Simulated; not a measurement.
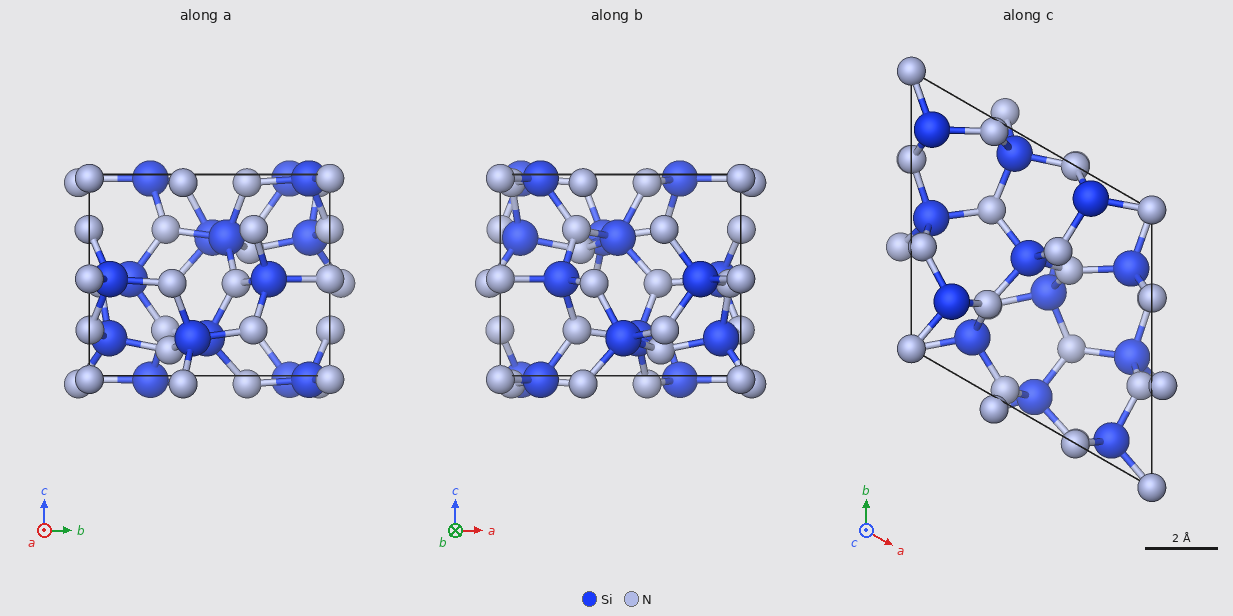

Structure drawing (ball-and-stick), viewed along the a axis, along the b axis and along the c axis. Lines trace the edges of the conventional unit cell.

Cell dimensions are a = 7.75 Å, b = 7.75 Å, c = 5.62 Å, α = 90.00°, β = 90.00°, γ = 120.00°.

Sticks join N–Si up to 2.11 Å (cut-off distances).

The composition is Si3N4.

> What is N bonded to?

Three Si at about 1.7 Å.

> Describe the environment of the Si atoms.

Four N in a distorted tetrahedral arrangement at about 1.7 Å.

> How far does the bonding extend?

The bonds build a three-dimensional framework.

The cell started as a structure as deposited in the Crystallography Open Database. The atoms were relaxed in a fixed cell with the program, DFT, PBE, plane-wave PAW, scalar-relativistic.

At this level of theory the cell isn't at rest (compressed, at 5 GPa), so its distances can differ from those at equilibrium, the more so the softer the solid.

Time and hardware: the run behind this (28 atoms in its input) took 2.3 min of wall time on one thread of Arm Neoverse V2. The host was shared with other jobs. The program was a development build.
